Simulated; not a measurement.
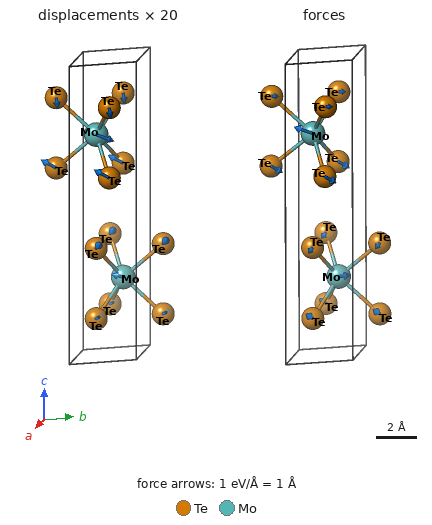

Left: a crystal of Te$_{2}$Mo (built on the Te2Mo-type type), with blue arrows for the displacements applied to it (without the part that the change of the cell carries along). Right: the displaced structure with the computed forces. Besides, the cell is strained by +1.5 % in a general direction near [1 1 0], +0.4 % along [2 3 1], −0.7 % roughly along [1 −1 0] (volume +1.2 %). The picture is a ball-and-stick view of the cell of the calculation, seen slightly off an axis.

Method: DFT PBE, scalar-relativistic, plane waves, PAW. (plane-wave cutoff 420 eV; k-point mesh 10 × 10 × 2; occupations gaussian; smearing width 0.05 eV; collinear spin)

Where do the forces point?

Answer. Atoms are displaced by up to 0.06 Å (root mean square over those that move 0.05 Å) relative to the cell. No relaxation follows. Among the bonded contacts that change: Mo–Te 2.736 → 2.646 to 2.798 Å. The space group (tolerance 0.01 Å) goes from P6_3/mmc (No. 194) to P1 (No. 1). It costs 15.9 meV per atom. Pressure: 0.0 GPa before, −0.5 GPa after. The principal stresses (compression positive) are 1.0 GPa roughly along [2 −1 0], −0.5 GPa along [0 1 −1], −2.1 GPa roughly along [1 1 0]. The largest force is 1.1 eV/Å, on a Mo atom. The forces mostly point back along the displacements (cosine −0.78). The gap on the k-mesh goes from 1.05 to 1.00 eV.

Limits of the set-up: without a dispersion correction the spacing of layers or molecules that only dispersion holds together is unreliable.

Wall time of the runs with 6 atoms in the input: PBE single point, 62 s; PBE cell relaxation, 89 s. They ran on 4 threads of Arm Neoverse V2. Launch command: `dft run input.yaml --threads 4 --pin off --max-ram 7168MiB --backend cpu --events-out ev --progress --plain --runs-dir out`. The times give a sense of scale, and aren't a controlled comparison. The hosts were shared with other jobs. The program was a development build.
